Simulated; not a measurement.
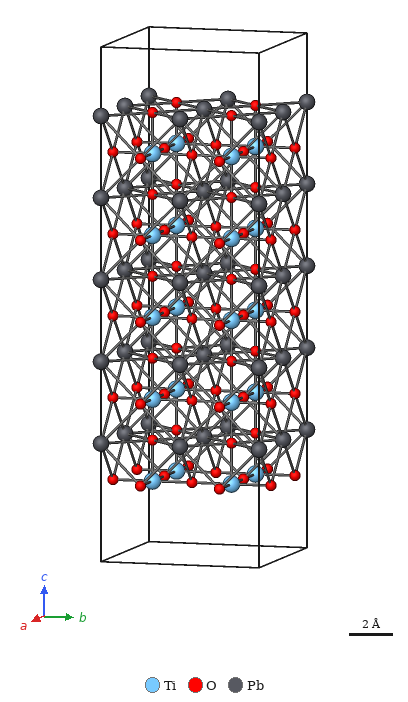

The input geometry (ball-and-stick view of the 2 × 2 repeat of the cell, with the vacuum cut short, seen slightly off an axis). An atom can appear more than once, as a periodic image.

# Run report: TiPbO3, single-point calculation (part 1 of 2)

TiPbO3 (slab, 25 atoms in the cell), computed with DFT PBEsol, scalar-relativistic, plane waves, PAW, no spin polarisation.

The structure derives from an entry of the Crystallography Open Database. It belongs to a series of runs on one base structure; here: repeats removed: -2.

The input:
```yaml
crystal:
  lattice:
    - [3.9193288082, 0.0, 0.0]
    - [0.0, 3.9193288082, 0.0]
    - [0.0, 0.0, 32.6369796369]
  atoms:
    - { symbol: Ti, position: [0.5, 0.5, 0.2298006765] }
    - { symbol: O, position: [0.0, 0.5, 0.2298006765] }
    - { symbol: O, position: [0.5, 0.0, 0.2298006765] }
    - { symbol: Pb, position: [0.0, 0.0, 0.2898449706] }
    - { symbol: O, position: [0.5, 0.5, 0.2898449706] }
    - { symbol: Ti, position: [0.5, 0.5, 0.3498892647] }
    - { symbol: O, position: [0.0, 0.5, 0.3498892647] }
    - { symbol: O, position: [0.5, 0.0, 0.3498892647] }
    - { symbol: Pb, position: [0.0, 0.0, 0.4099335588] }
    - { symbol: O, position: [0.5, 0.5, 0.4099335588] }
    - { symbol: Ti, position: [0.5, 0.5, 0.4699778529] }
    - { symbol: O, position: [0.0, 0.5, 0.4699778529] }
    - { symbol: O, position: [0.5, 0.0, 0.4699778529] }
    - { symbol: Pb, position: [0.0, 0.0, 0.5300221471] }
    - { symbol: O, position: [0.5, 0.5, 0.5300221471] }
    - { symbol: Ti, position: [0.5, 0.5, 0.5900664412] }
    - { symbol: O, position: [0.0, 0.5, 0.5900664412] }
    - { symbol: O, position: [0.5, 0.0, 0.5900664412] }
    - { symbol: Pb, position: [0.0, 0.0, 0.6501107353] }
    - { symbol: O, position: [0.5, 0.5, 0.6501107353] }
    - { symbol: Ti, position: [0.5, 0.5, 0.7101550294] }
    - { symbol: O, position: [0.0, 0.5, 0.7101550294] }
    - { symbol: O, position: [0.5, 0.0, 0.7101550294] }
    - { symbol: Pb, position: [0.0, 0.0, 0.7701993235] }
    - { symbol: O, position: [0.5, 0.5, 0.7701993235] }
basis:
  ecutwfc: 420
kpoints:
  mp_grid: { grid: [7, 7, 1] }
hamiltonian:
  xc: pbesol
scf:
  occupations: { method: gaussian, width: 0.05 }
output:
  forces: true
  stress: true
  eigenvalues: true
efield:
  axis: 3
  dipole_correction: true
  ramp_width: 0.04
```

Command:
```bash
dft run input.yaml --threads 2 --pin off --max-ram 5120MiB --backend cpu --events-out ev --progress --plain --runs-dir out
```

What the program printed:
```
Engine: dft, aarch64-unknown-linux-gnu
Pseudopotentials: kind: paw
Pseudopotential: Ti, paw, valence charge 12, recommended cutoff 420 eV (normal), Ti.paw
Pseudopotential: O, paw, valence charge 6, recommended cutoff 420 eV (normal), O.paw
Pseudopotential: Pb, paw, valence charge 14, recommended cutoff 420 eV (normal), Pb.paw
Functional definition: PBEsol
  exchange = pbesol_x
  correlation = pbesol_c
Crystal: 25 atoms, lattice volume = 501.341 Å³
Basis set: ecut = 420 eV, 9901 PW (Γ), exchange–correlation on 54×54×450 points (8 copies of the dense FFT grid, shifted against one another)
Bands: 135, of which v1, the nominal top of the filled ones, is band 110 counted from 1 (109 counted from 0)
Symmetry: 8 space group operations
Space group: P4mm (ITA 99), of the structure as read, at distance tolerance 7.9e-5 Å
k-points: 10 of 49
Non-local potential: Ti, projectors of the file, l = 0: 3, l = 1: 2, l = 2: 3, l = 3: 1
Non-local potential: O, projectors of the file, l = 0: 2, l = 1: 2, l = 2: 1
Non-local potential: Pb, projectors of the file, l = 0: 2, l = 1: 2, l = 2: 2, l = 3: 2
PAW form: soft (Blöchl's): semilocal exchange-correlation on the pseudo side does not see the compensation charge
PAW frozen core: Ti, regenerated for the run's functional, and the local potential with it (the file was generated under x = pbe(κ = 0.804, μ = 0.2195149727645171), c = pbe(β = 0.06672455060314922))
PAW frozen core: O, regenerated for the run's functional, and the local potential with it (the file was generated under x = pbe(κ = 0.804, μ = 0.2195149727645171), c = pbe(β = 0.06672455060314922))
PAW frozen core: Pb, regenerated for the run's functional, and the local potential with it (the file was generated under x = pbe(κ = 0.804, μ = 0.2195149727645171), c = pbe(β = 0.06672455060314922))
PAW one-centre angular grid: Ti, 590 points (default); XC on 64 Gauss nodes
PAW one-centre angular grid: O, 110 points (default); XC on 64 Gauss nodes
PAW one-centre angular grid: Pb, 590 points (default); XC on 64 Gauss nodes
Initial density: superposition of atomic densities (neutral atoms: chi_scale 0, normalization atom), corrected by the library's trained network
Initial wavefunctions: pseudopotential atomic-orbital guess
Functional: x = pbesol(κ = 0.804, μ = 0.12345679012345678), c = pbesol(β = 0.046)
SCF iter   1: F=—  HF=-79575.639909 eV  |F-HF|=—  |Δ(HF+E_count)|=         —  Δρ=1.31e-2  dr2=7.76e-1  ethr=1.77e-3  p=0.087 e·Å  D=3.13e-2 V/Å  ΔV_dip=-1.02 eV  dr2_dipole=8.67e-3  V_vac-E_F(+/−)=3.12/4.14 eV  ⟨swp⟩=6.1  Hψ=5656  notcnv=0
efield: sawtooth ramp at fractional position 0.9800 (placed from the atoms, in the widest stretch of the axis that holds none; the zero of the levels goes with the place), width 0.0400; the density the first Hamiltonian is built on has a dipole p = 0.087 e·Å; the dipole correction subtracts the counter field D = 3.13e-2 V/Å, which shifts the + side's vacuum level by -1.02 eV against the − side's; the planar-averaged density in the ramp window peaks in size at 2.0e-5 e/Å³
preconditioner: auto → Resta (q_TF=auto, 2.378 Å⁻¹)  ε∞=4.3  [insulator: Δε(μ)=0.995 eV  Ē_g=12.284 eV  σ=0.050 eV  W_gap=1.00  n_scr=128 (ndim 8)  ℏωp=22.2 eV  f_vac=0.375  D(μ)=0.00/eV (n_scr^D=0)  ε∞_Penn≈4.3  vacuum switching on, ρ_ref=1.1e-2 e/Å³]
SCF iter   2: F=—  HF=-79575.521097 eV  |F-HF|=—  |Δ(HF+E_count)|=   1.19e-1  Δρ=7.25e-3  dr2=2.52e-1  ethr=3.53e-4  p=0.064 e·Å  D=2.31e-2 V/Å  ΔV_dip=-0.75 eV  dr2_dipole=5.63e-4  V_vac-E_F(+/−)=3.42/4.17 eV  ⟨swp⟩=2.2  Hψ=2532  notcnv=0  defer=180
SCF iter   3: F=—  HF=-79575.476153 eV  |F-HF|=—  |Δ(HF+E_count)|=   4.49e-2  Δρ=1.60e-3  dr2=1.20e-2  ethr=1.15e-4  p=0.063 e·Å  D=2.26e-2 V/Å  ΔV_dip=-0.74 eV  dr2_dipole=1.38e-7  V_vac-E_F(+/−)=3.43/4.17 eV  ⟨swp⟩=2.6  Hψ=1697  notcnv=0  defer=180
SCF iter   4: F=—  HF=-79575.474735 eV  |F-HF|=—  |Δ(HF+E_count)|=   1.42e-3  Δρ=7.50e-4  dr2=2.58e-3  ethr=5.44e-6  p=0.065 e·Å  D=2.35e-2 V/Å  ΔV_dip=-0.77 eV  dr2_dipole=1.06e-4  V_vac-E_F(+/−)=3.43/4.20 eV  ⟨swp⟩=2.8  Hψ=2149  notcnv=0  defer=180
SCF iter   5: F=—  HF=-79575.474651 eV  |F-HF|=—  |Δ(HF+E_count)|=   8.42e-5  Δρ=4.06e-4  dr2=6.23e-4  ethr=1.17e-6  p=0.063 e·Å  D=2.29e-2 V/Å  ΔV_dip=-0.75 eV  dr2_dipole=8.25e-7  V_vac-E_F(+/−)=3.43/4.18 eV  ⟨swp⟩=2.2  Hψ=2236  notcnv=0  defer=180
SCF iter   6: F=—  HF=-79575.474670 eV  |F-HF|=—  |Δ(HF+E_count)|=   1.91e-5  Δρ=1.23e-4  dr2=6.98e-5  ethr=2.83e-7  p=0.063 e·Å  D=2.26e-2 V/Å  ΔV_dip=-0.74 eV  dr2_dipole=4.94e-7  V_vac-E_F(+/−)=3.44/4.18 eV  ⟨swp⟩=2.0  Hψ=1940  notcnv=0  defer=180
SCF iter   7: F=—  HF=-79575.472931 eV  |F-HF|=—  |Δ(HF+E_count)|=   1.74e-3  Δρ=4.82e-5  dr2=1.06e-5  ethr=3.17e-8  p=0.063 e·Å  D=2.26e-2 V/Å  ΔV_dip=-0.74 eV  dr2_dipole=3.78e-7  V_vac-E_F(+/−)=3.44/4.18 eV  ⟨swp⟩=2.4  Hψ=2391  notcnv=0  defer=180
SCF iter   8: F=—  HF=-79575.472933 eV  |F-HF|=—  |Δ(HF+E_count)|=   1.52e-6  Δρ=2.18e-5  dr2=2.38e-6  ethr=4.81e-9  p=0.063 e·Å  D=2.26e-2 V/Å  ΔV_dip=-0.74 eV  dr2_dipole=9.71e-10  V_vac-E_F(+/−)=3.44/4.18 eV  ⟨swp⟩=2.0  Hψ=2056  notcnv=0  defer=180
SCF iter   9: F=—  HF=-79575.472933 eV  |F-HF|=—  |Δ(HF+E_count)|=   6.39e-7  Δρ=8.71e-6  dr2=5.26e-7  ethr=1.08e-9  p=0.062 e·Å  D=2.25e-2 V/Å  ΔV_dip=-0.74 eV  dr2_dipole=4.60e-9  V_vac-E_F(+/−)=3.44/4.17 eV  ⟨swp⟩=2.1  Hψ=2001  notcnv=0  defer=180
SCF iter  10: F=—  HF=-79575.472933 eV  |F-HF|=—  |Δ(HF+E_count)|=   1.66e-7  Δρ=4.16e-6  dr2=1.37e-7  ethr=2.39e-10  p=0.062 e·Å  D=2.25e-2 V/Å  ΔV_dip=-0.73 eV  dr2_dipole=1.23e-9  V_vac-E_F(+/−)=3.44/4.17 eV  ⟨swp⟩=2.8  Hψ=1916  notcnv=0  defer=180
SCF iter  11: F=-79575.472933 eV  HF=-79575.472933 eV  |F-HF|=2.15e-8  |Δ(HF+E_count)|=   2.19e-8  Δρ=2.59e-6  dr2=4.11e-8  ethr=4.55e-11  p=0.062 e·Å  D=2.25e-2 V/Å  ΔV_dip=-0.73 eV  dr2_dipole=4.30e-9  V_vac-E_F(+/−)=3.44/4.17 eV  ⟨swp⟩=10.8  Hψ=6217  notcnv=0
SCF 1 converged in 11 iterations: F = -79575.472933 eV  dr2 = 4.11e-8
  greatest PAW one-centre occupation: 0.999 electrons in one spin orbital (limit 2), on the Ti atom at site 15 (counted from 0), in its partial waves of l = 0
```

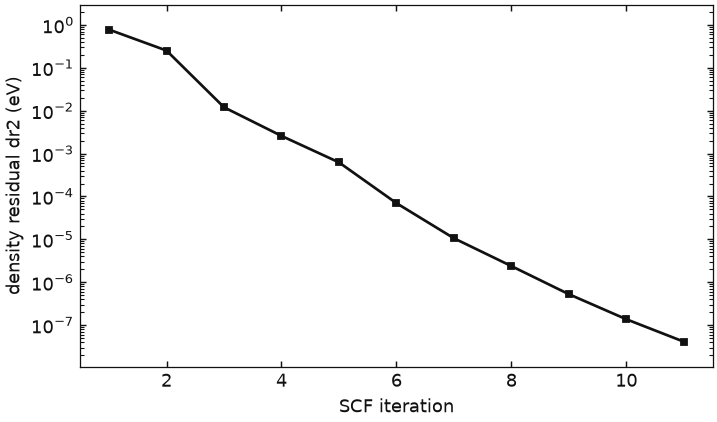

Convergence of the self-consistent field: density residual dr2 against the SCF iteration. The residual falls at every step.

```
SCF converged after 11 iterations
Free energy (F): -79575.472933 eV
Harris-Foulkes:  -79575.472933 eV  (|F-HF|=2.15e-8)
Internal energy: -79575.472933 eV  (E = F + TS)
E sigma→0 (E₀):  -79575.472933 eV
Fermi energy:    5.610633 eV
Dipole field:    D = 0.022435 V/Å  (p = 0.062157 e·Å, saw-weighted, corrected)
Work function:   Φ+ = 3.4406 eV   Φ− = 4.1726 eV
Levels:          The Fermi level and band energies are counted from a zero that moves with the ramp; work functions are not
--- Per-component energies (eV) ---
  E_band       = -2114.843770
  E_kinetic    = 5406.508086
  E_local      = -262696.396405  (includes V_loc(G=0)·N_el)
  E_nonlocal   = 2504.180696
  E_hartree    = 129181.707331
  E_xc         = -2682.557524
  E_vxc        = -2686.917745  (∫ρ·V_xc dr)
  E_paw        = -58639.839069  (= ΣΔE_a)
  E_vpaw       = -3006.100034  (= ΣTr[D̂ρ^β])
  E_aug_tail   = 0.036871  (compensation charges beyond the density's cutoff)
  E_efield     = 0.000697  (sawtooth field / dipole correction)
  E_vefield    = 0.441038  (∫n·V_field dr)
  E_ewald      = 107349.349560
  E_core_change = 1.536823  (= ΣΔE_core)
  E_smearing   = -0.000000  (= −TS)
  E_closure    = 0.000000  (closes the sum)
  Σ components = -79575.472933   (vs F -79575.472933, Δ=0.00e0)
--- Forces (eV/Å), atoms counted from 1 ---
  atom   1  Ti    -0.00000000     0.00000000     2.47544819
  atom   2  O      0.00000000     0.00000000    -0.46221491
  atom   3  O     -0.00000000     0.00000000    -0.46221491
  atom   4  Pb     0.00000000     0.00000000    -0.75866274
  atom   5  O     -0.00000000     0.00000000    -0.97135691
  atom   6  Ti    -0.00000000     0.00000000     0.17932065
  atom   7  O      0.00000000     0.00000000     0.05386498
  atom   8  O      0.00000000     0.00000000     0.05386498
  atom   9  Pb     0.00000000     0.00000000    -0.03740255
  atom  10  O      0.00000000     0.00000000    -0.08760403
  atom  11  Ti    -0.00000000     0.00000000     0.02276045
  atom  12  O      0.00000000     0.00000000     0.00447889
  atom  13  O      0.00000000     0.00000000     0.00447889
  atom  14  Pb    -0.00000000     0.00000000    -0.01290480
  atom  15  O      0.00000000     0.00000000    -0.03307611
  atom  16  Ti     0.00000000     0.00000000     0.07131841
  atom  17  O      0.00000000     0.00000000     0.01178444
  atom  18  O      0.00000000     0.00000000     0.01178444
  atom  19  Pb    -0.00000000     0.00000000    -0.14720327
  atom  20  O      0.00000000     0.00000000    -0.32773958
  atom  21  Ti     0.00000000     0.00000000     1.38190385
  atom  22  O      0.00000000     0.00000000     0.11607231
  atom  23  O      0.00000000     0.00000000     0.11607231
  atom  24  Pb     0.00000000     0.00000000    -0.84392104
  atom  25  O      0.00000000     0.00000000    -0.35868887
  max |Σ_I F_I| component: 1.63e-4 eV/Å
--- Stress (GPa, compression-positive) ---
       -2.213365       0.000000       0.000000
        0.000000      -2.213365       0.000000
        0.000000       0.000000      -1.442280
  P = ⅓ Tr σ = -1.9563 GPa (-19.563 kbar)
--- Band table (eV; the first three rows and the last of 10) ---
```

The PBEsol single point behind this (25 atoms in its input) took 76 s of wall time on 2 threads of Arm Neoverse V1, with a peak memory of 1.3 GiB. The host was shared, and the program was a development build.
